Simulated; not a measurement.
# AlSi35 (cell charge −1, with a compensating background) (cell with a defect): what the fields show

Input file:

```
crystal:
  lattice:
    - [-5.7769209523, 3.3353068668, -6.3650227274]
    - [5.7769209522, 3.3353068669, -6.3650227274]
    - [1.0e-10, -6.6706137337, -6.3650227274]
  atoms:
    - { symbol: Al, position: [0.4202033074, 0.0878323944, 0.4247430321] }
    - { symbol: Si, position: [0.7555323958, 0.0910201827, 0.0902361021] }
    - { symbol: Si, position: [0.0895656286, 0.4222167952, 0.4250105581] }
    - { symbol: Si, position: [0.7555411939, 0.7562437167, 0.4250089847] }
    - { symbol: Si, position: [0.4243444282, 0.4222074081, 0.0902324918] }
    - { symbol: Si, position: [0.0895644617, 0.0910185425, 0.7562052615] }
    - { symbol: Si, position: [0.7563380688, 0.4230218496, 0.7570190334] }
    - { symbol: Si, position: [0.089673642, 0.756345886, 0.0903303731] }
    - { symbol: Si, position: [0.4243411189, 0.7562417287, 0.7562040856] }
    - { symbol: Si, position: [0.0328267502, 0.0323616033, 0.3663397983] }
    - { symbol: Si, position: [0.3656817732, 0.0323616319, 0.0334943841] }
    - { symbol: Si, position: [0.7027600858, 0.369439759, 0.3671478643] }
    - { symbol: Si, position: [0.3656831733, 0.6995078516, 0.3663428569] }
    - { symbol: Si, position: [0.0343899376, 0.3672488883, 0.0350428202] }
    - { symbol: Si, position: [0.7027544768, 0.0331729969, 0.7034158034] }
    - { symbol: Si, position: [0.3664983292, 0.3694345783, 0.7034136957] }
    - { symbol: Si, position: [0.7005708184, 0.7010664619, 0.0350429127] }
    - { symbol: Si, position: [0.0343839323, 0.7010620215, 0.7012294167] }
    - { symbol: Si, position: [0.2946018659, 0.9623185197, 0.2956683851] }
    - { symbol: Si, position: [0.6309707354, 0.9659740913, 0.9672452023] }
    - { symbol: Si, position: [0.9665868219, 0.2976523752, 0.2999529344] }
    - { symbol: Si, position: [0.6309772057, 0.6332648543, 0.2999532031] }
    - { symbol: Si, position: [0.2992976156, 0.2976479298, 0.9672394722] }
    - { symbol: Si, position: [0.9665827397, 0.9659718862, 0.6316287893] }
    - { symbol: Si, position: [0.6317150226, 0.298390274, 0.6323621342] }
    - { symbol: Si, position: [0.9651216191, 0.6317972948, 0.965775814] }
    - { symbol: Si, position: [0.299294417, 0.6332570397, 0.6316320336] }
    - { symbol: Si, position: [0.9071432899, 0.9093946694, 0.24338014] }
    - { symbol: Si, position: [0.2427191961, 0.9093962458, 0.9078070612] }
    - { symbol: Si, position: [0.5800793689, 0.2482587922, 0.2432787231] }
    - { symbol: Si, position: [0.2427173343, 0.573818818, 0.24337875] }
    - { symbol: Si, position: [0.9098830283, 0.2423732266, 0.9105528302] }
    - { symbol: Si, position: [0.5800306002, 0.9051024111, 0.5820113385] }
    - { symbol: Si, position: [0.2417572311, 0.2466396905, 0.5814739236] }
    - { symbol: Si, position: [0.5756897125, 0.5765614559, 0.9105575531] }
    - { symbol: Si, position: [0.9098827442, 0.5765561306, 0.5763668264] }
  host:
    lattice:
      - [3.8512806348, 0.0, 0.0]
      - [-1.9256403174, 3.3353068669, 0.0]
      - [0.0, 0.0, 6.3650227274]
    atoms:
      - { symbol: Si, position: [0.3333333333, 0.6666666667, 0.0629309403] }
      - { symbol: Si, position: [0.6666666667, 0.3333333333, 0.5629309403] }
      - { symbol: Si, position: [0.3333333333, 0.6666666667, 0.4370690597] }
      - { symbol: Si, position: [0.6666666667, 0.3333333333, 0.9370690597] }
total_charge: -1
basis:
  ecutwfc: 420
  xc_grid: 2
kpoints:
  mp_grid: { grid: [2, 2, 2], shift: [0.5, 0.5, 0.5] }
hamiltonian:
  xc: pbe
scf:
  occupations: { method: gaussian, width: 0.02 }
output:
  forces: true
  stress: false
  eigenvalues: true
  charged_corrections:
    defect_position: [0.42346746, 0.09013413, 0.42346746]
    epsilon: [[12.6179, 0.0, 0.0], [0.0, 12.6179, 0.0], [0.0, 0.0, 13.7065]]
  write_density: true
  write_potential: true
  elf: true
  volumetric_format: npy
relax:
  adjacent_minimum: "off"
  f_tol: 0.025
  max_steps: 45
```

Command:

```sh
dft run input.yaml --threads 4 --pin off --max-ram 10240MiB --backend cpu --events-out ev --progress --plain --runs-dir out
```

The fields are those of the run's last geometry, not of the input's.

These are results of DFT PBE, scalar-relativistic, plane waves, PAW, not measurements.

The density is the valence pseudo-density of a PAW calculation; it isn't the true density close to the nuclei.

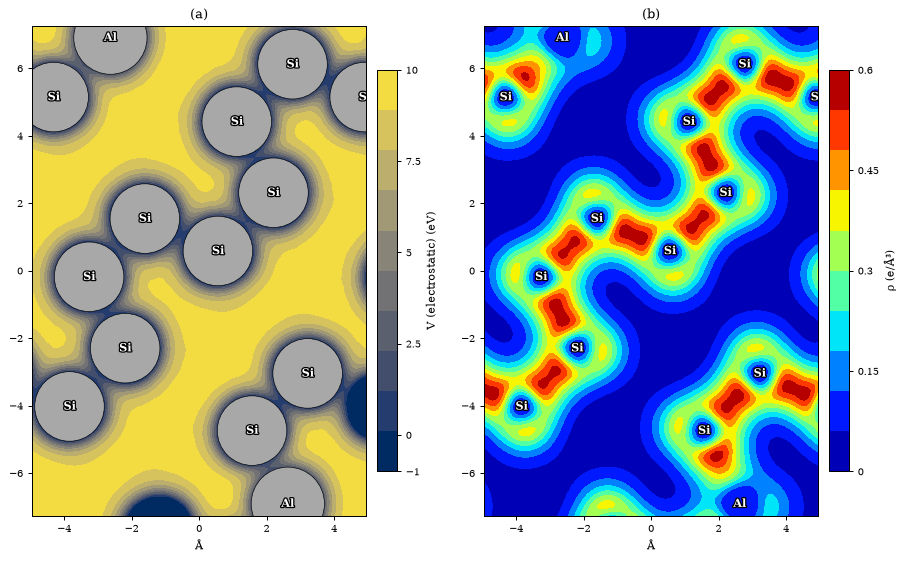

Figure 1. (a) electrostatic potential energy of an electron; (b) valence charge density (pseudo) on the (11̄0) plane of the calculation cell. Grey discs cover the atomic cores in the potential map.

Question: Describe what can be read from this map.

Answer: Atoms in the plane: Al and Si.
Si–Si (2.37 Å): ρ is about 0.56 e/Å³ halfway.
Al–Si (2.41 Å): ρ is about 0.47 e/Å³ halfway.
Si–Si (2.39 Å): the density is about 0.55 e/Å³ at the midpoint.
Between the atoms the lowest density in this plane is 0.02 e/Å³.
Outside the cores the potential energy rises away from the atoms and is highest about 2.2 Å from the nearest atoms; its zero is arbitrary.

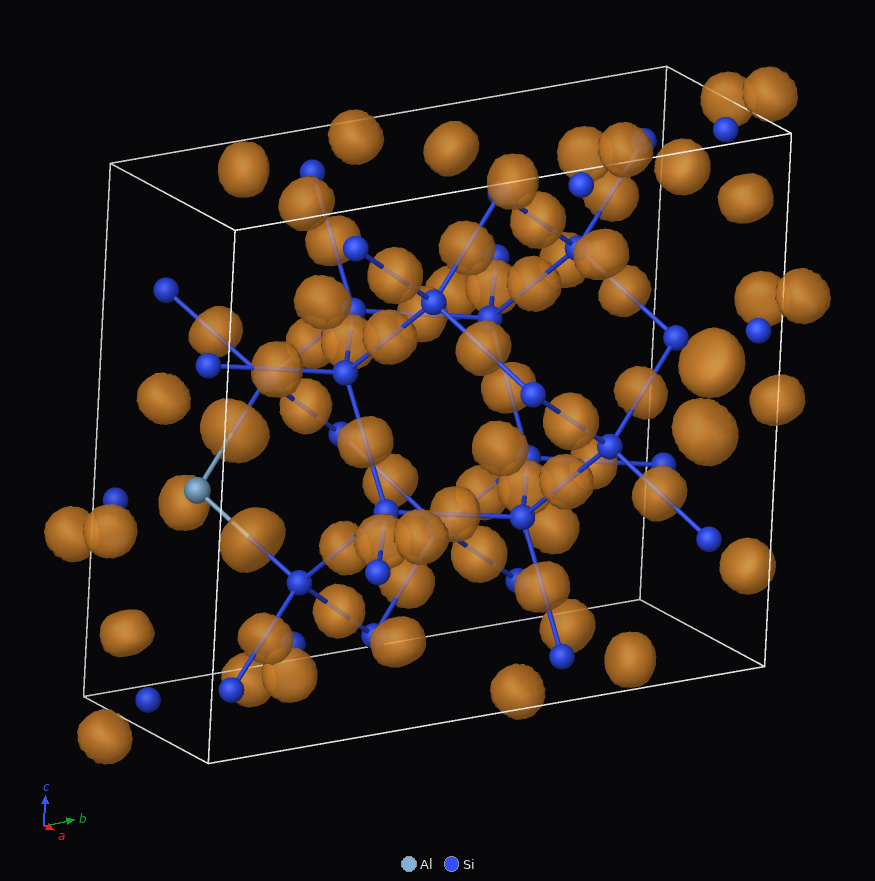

Figure 2. Isosurface of the electron localisation function at 0.9 (orange), seen slightly off an axis. Only the valence region is drawn (cores and ρ < 0.01 e/Å³ removed). Sticks mark near contacts.

Question: What do the ELF domains correspond to?

Answer: At this value the surface marks out four regions between bonded Al–Si atoms (shared pairs) and 68 regions between bonded Si–Si atoms (shared pairs), counted in one cell of 36 atoms. Regions shared between cells count once. Profiles from the grid: Si–Si (2.34 Å): the ELF peaks at about 0.95 between the atoms (a shared electron pair). Al–Si (2.41 Å): the ELF peaks at about 0.95 between the atoms: localised, covalent bonding.

Question: Metal or insulator at this level of theory?

Answer: It is gapped, with a Kohn–Sham gap of 0.82 eV on the k-point mesh, an upper bound to the gap of this method.

The PBE relaxation behind this (36 atoms in its input) took 36 s (wall time) on 4 threads of Arm Neoverse V2, with a peak memory of 1.7 GiB. The machine was shared, so the time is rough. The program was a development build.
